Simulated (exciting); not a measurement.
**A series of single points on Li**

System: Li (1 atom in the cell).
Method: Kohn-Sham DFT of a periodic cell, PBEsol, all-electron LAPW+lo, shipped species files, no spin polarisation (exciting sodium).

The 7 runs differ only in the geometry, by an even scaling of the cell at fixed fractional positions. The structure derives from an entry of the Crystallography Open Database.

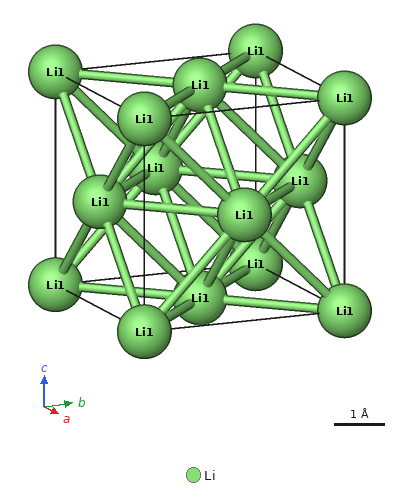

Figure 1. The structure of run 4 (ball-and-stick view of the cell 4 times as large as that of the calculation, set on its symmetry axes, seen slightly off an axis; atoms are numbered from 1 in the order of the input). An atom can appear more than once, as a periodic image.

**Input of run 4**
```
<input>
  <title>Li</title>
  <structure speciespath="./" tshift="false">
    <crystal scale="1">
      <basevect>0.000000000000 4.161176926426 4.161176926426</basevect>
      <basevect>4.161176926426 0.000000000000 4.161176926426</basevect>
      <basevect>4.161176926426 4.161176926426 0.000000000000</basevect>
    </crystal>
    <species speciesfile="Li.xml" rmt="1.7">
      <atom coord="0.000000000000 0.000000000000 0.000000000000"/>
    </species>
  </structure>
  <groundstate do="fromscratch" ngridk="10 10 10" rgkmax="7" gmaxvr="14" lmaxapw="10" lmaxmat="10" lmaxvr="8" xctype="GGA_PBE_SOL" stype="Fermi Dirac" swidth="0.00183747" nempty="8" ValenceRelativity="zora" epsengy="1e-05" epspot="1e-05" maxscl="60" tforce="true" outputlevel="normal"/>
  <properties>
    <chargedensityplot>
      <plot3d>
        <box grid="16 16 16">
          <origin coord="0 0 0"/>
          <point coord="1 0 0"/>
          <point coord="0 1 0"/>
          <point coord="0 0 1"/>
        </box>
      </plot3d>
    </chargedensityplot>
    <elfplot>
      <plot3d>
        <box grid="16 16 16">
          <origin coord="0 0 0"/>
          <point coord="1 0 0"/>
          <point coord="0 1 0"/>
          <point coord="0 0 1"/>
        </box>
      </plot3d>
    </elfplot>
    <exccplot>
      <plot3d>
        <box grid="16 16 16">
          <origin coord="0 0 0"/>
          <point coord="1 0 0"/>
          <point coord="0 1 0"/>
          <point coord="0 0 1"/>
        </box>
      </plot3d>
    </exccplot>
  </properties>
</input>
```

Command:
```bash
OMP_NUM_THREADS=1 exciting_smp
```

Run 2 has the same physical settings and fractional positions; its lattice vectors (Å) are:
```
   0.000000    2.172240    2.172240
   2.172240    0.000000    2.172240
   2.172240    2.172240    0.000000
```

**Results, with one run withheld**

```csv
run,volume per atom (Å³),"free energy per atom, from the lowest run given (meV)"
1,20.073,0.00
2,20.500,?
3,20.927,0.98
4,21.354,2.40
5,21.781,4.50
6,22.208,7.15
7,22.635,10.31
```

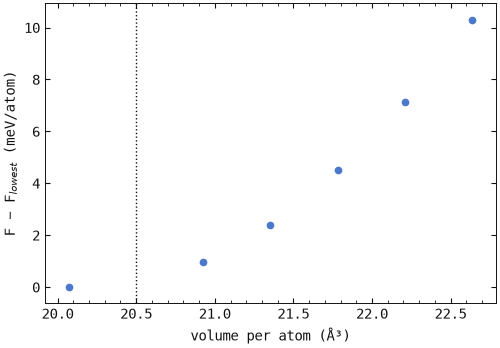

Figure 2. Free energy per atom of the runs given; the dotted line marks run 2.

What should run 2 give?

A cubic polynomial in V^(−2/3) (the Birch–Murnaghan form), fitted to the 6 runs given, misses them by at most 0.03 meV per atom. With x = V^(−2/3) − 0.12946 Å⁻², it reads F = 2.9219 − 1126.4 x + 1.1216e+05 x² − 8.8453e+05 x³ (meV per atom). At run 2 it gives 0.14 meV per atom, and the run itself gives 0.14. The fit has its minimum at 20.200 Å³ per atom, where V d²F/dV² gives 12.5 GPa: the bulk modulus at this level, since symmetry fixes the shape and the positions.

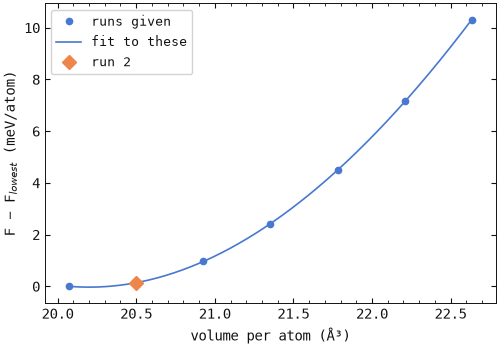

Figure 3. The fit and the withheld run.

**Some lines of the output (run 2)**
```
[...]
 Absolute change in total energy   (target) :  0.308200E-03  ( 0.100000E-04)
 Total energy                               :        -7.46024266
 Fermi energy                               :         0.01438344
 DOS at Fermi energy (states/Ha/cell)       :        15.40648742
 Absolute change in total energy   (target) :  0.518408E-04  ( 0.100000E-04)
 Total energy                               :        -7.46024560
 Fermi energy                               :         0.01438343
 DOS at Fermi energy (states/Ha/cell)       :        15.40649152
 Absolute change in total energy   (target) :  0.294066E-05  ( 0.100000E-04)
 Total energy                               :        -7.46024543
 DOS at Fermi energy (states/Ha/cell)       :        15.40648467
 Absolute change in total energy   (target) :  0.170364E-06  ( 0.100000E-04)
 Total energy                               :        -7.46024544
 DOS at Fermi energy (states/Ha/cell)       :        15.40648208
```

Wall-clock times: PBEsol equation of state (6 runs), 7.7 to 10 s each; PBEsol single point, 9.3 s. They ran on one thread of Intel Xeon 6975P-C (Granite Rapids). Each time covers all that its run computed. The hosts were shared, so the times are rough.
